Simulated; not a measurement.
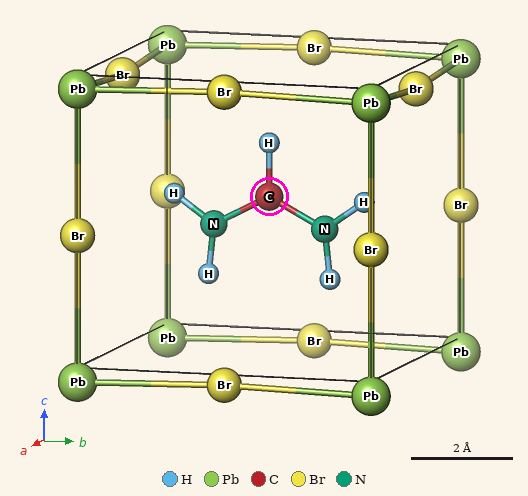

The crystal in a ball-and-stick representation, seen slightly off an axis. The conventional unit cell is drawn as a box.

The cell is given by a = 6.011 Å, b = 6.117 Å, c = 5.902 Å, α = 90.00°, β = 90.00°, γ = 90.00°.

> What is the formula unit?

H₅PbCBr₃N₂. The cell holds 5 H, 1 Pb, 1 C, 3 Br, 2 N, counting shared atoms by their share.

> What element is marked by the ring, and how is it coordinated?

It is the only carbon atom in the cell, bonded to two N and one H in a distorted trigonal planar arrangement (about 1.3 Å to N, 1.1 Å to H).

> Which space group does it belong to?

Pmm2 (No. 25).

> What surrounds each N atom?

Each N has two H and one C in a distorted trigonal planar arrangement (about 1.0 Å to H, 1.3 Å to C).

The cell started as a structure listed in the Materials Project. Earlier steps of the study may have refined or changed the cell and positions. A calculation with the program used it as input.

Timing: the run behind this (12 atoms in its input) took 28 s on one NVIDIA H100 GPU, with 2 threads of AMD EPYC 7R13 (Zen 3). The host was shared, and the program was a development build.
